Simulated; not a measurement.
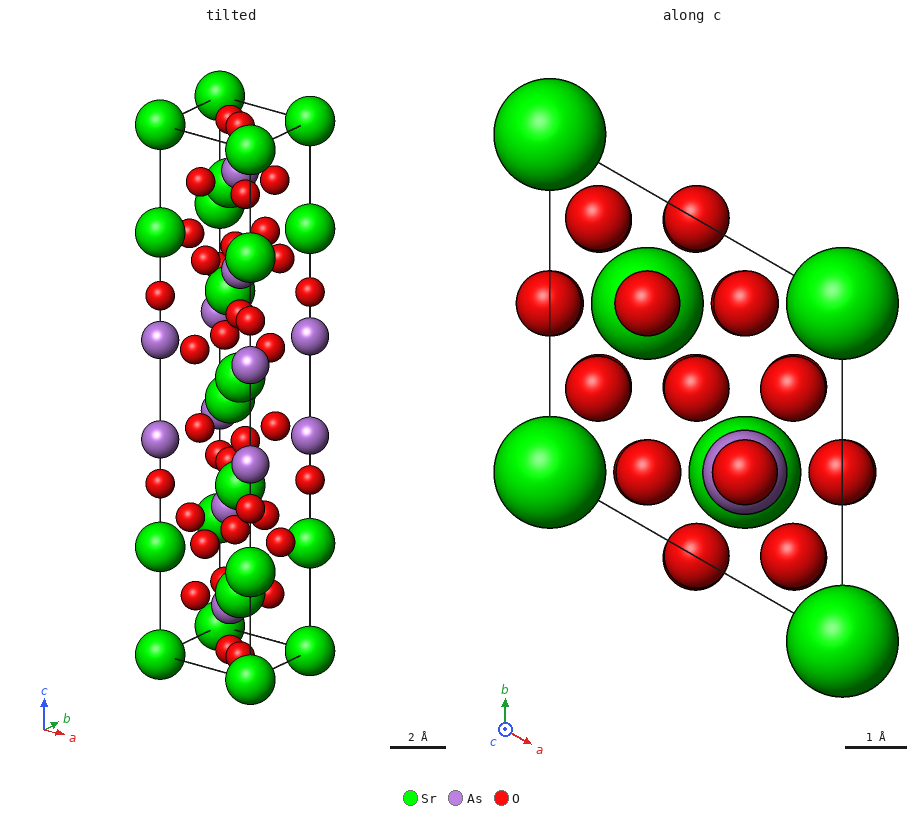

Crystal structure, spheres-only style, seen slightly off an axis and along the c axis. The conventional unit cell is drawn as a box.

Sr₃As₂O₈, space group R-3m (No. 166), a = 5.588 Å, b = 5.588 Å, c = 20.064 Å, α = 90.00°, β = 90.00°, γ = 120.00°. Starting structure: a structure listed in the Materials Project. Earlier steps of the study may have refined or changed the cell and positions. The program was used for an electronic-structure calculation on it.

This one geometry was computed with an electronic-structure code (DFT, plane waves, PAW) at five levels of theory: PBE, PBE with spin-orbit coupling, PBE0, HSE06 and r2SCAN. It was relaxed beforehand with r2SCAN.

### Which level gives the highest pressure at this volume, and what does that say about its equilibrium volume?

Highest: PBE (4.9 GPa) and PBE with spin-orbit coupling (4.9 GPa), which points to the largest equilibrium volume. Lowest, with the smallest volume: PBE0 (-0.4 GPa), HSE06 (-0.3 GPa) and r2SCAN (0.0 GPa). Levels within 0.5 GPa of each other can't be told apart.

### How does the band gap change with the level of theory?

PBE with spin-orbit coupling: a gap of 4.30 eV, indirect; PBE: a gap of 4.31 eV, indirect; r2SCAN: a gap of 5.03 eV, indirect; HSE06: a gap of 6.15 eV, indirect; PBE0: a gap of 6.89 eV, indirect.

### Collect the results in a table.

| level | cutoff (eV) | k-mesh of the run's cell | gap (eV) | pressure (GPa) |
| --- | --- | --- | --- | --- |
| PBE | 420 | 6×6×6 | 4.31 | 4.9 |
| PBE with spin-orbit coupling | 420 | 6×6×6 | 4.30 | 4.9 |
| PBE0 | 420 | 4×4×4 | 6.89 | -0.4 |
| HSE06 | 420 | 4×4×4 | 6.15 | -0.3 |
| r2SCAN | 500 | 6×6×6 | 5.03 | 0.0 |

Gaps are taken on the k-mesh, the band path or extra points of each run.

Run times: 5 timed runs behind this (inputs of 13 atoms) needed 15 s to 3.3 min of wall time each (median 68 s), on one NVIDIA H100 GPU, with one thread of AMD EPYC 7R13 (Zen 3). For example: r2SCAN single point, 15 s; PBE band structure, 68 s; HSE06 single point, 2.6 min; PBE0 single point, 3.3 min. Each time covers all that its run computed. The hosts were shared, so the times are rough. The program was a development build.
